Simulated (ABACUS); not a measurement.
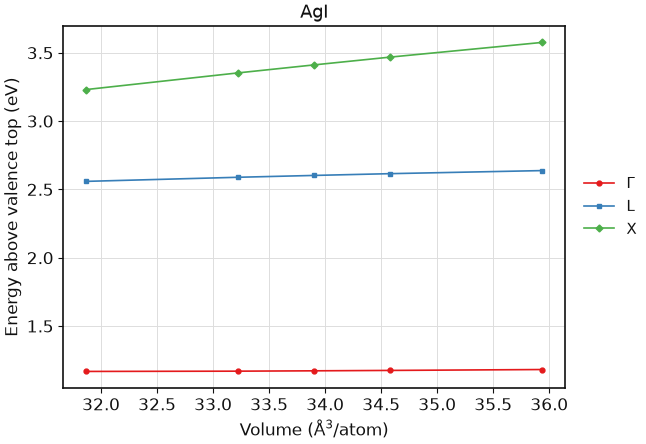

Lowest conduction level at each named k point, counted from the valence-band top at Γ.

System: zincblende AgI, space group F-43m, 2 atoms in the primitive cell. The cell is scaled uniformly. Method: PBEsol, SPMS ONCV 1.0 PBE, no spin polarisation, no spin-orbit coupling, 6×6×6 k mesh, 1116 eV cutoff, Fermi-Dirac smearing of 0.05 eV (ABACUS 3.10.1).

> How does each level move from 31.87 Å³/atom to 35.94 Å³/atom?

Γ stays within 0.01 eV, L rises by 0.08 eV and X rises by 0.35 eV.

> What are the deformation potentials dE/d ln V?

Straight lines against ln V have slopes of +0.1 eV at Γ, +0.7 eV at L and +2.9 eV at X.

> Which of these conduction levels is lowest, and does that change?

The lowest is the one at Γ, over the whole range, so among these points the gap stays direct.

The values:
| volume | Γ (eV) | L (eV) | X (eV) |
| --- | --- | --- | --- |
| 31.87 Å³/atom | 1.17 | 2.56 | 3.23 |
| 33.22 Å³/atom | 1.17 | 2.59 | 3.35 |
| 33.90 Å³/atom | 1.17 | 2.60 | 3.41 |
| 34.58 Å³/atom | 1.18 | 2.62 | 3.47 |
| 35.94 Å³/atom | 1.18 | 2.64 | 3.58 |

The potentials were made for another functional. Spin-orbit coupling is left out, which matters for I. LDA, GGA and most meta-GGA functionals understate gaps.

Wall-clock times with 2 atoms in the input: PBEsol equation of state (4 runs), 9.6 to 13 s each; PBEsol band structure, 16 s. They ran on 4 MPI ranks of AMD EPYC 7R43 (Zen 3). This isn't a like-for-like benchmark. The hosts were shared with other jobs.
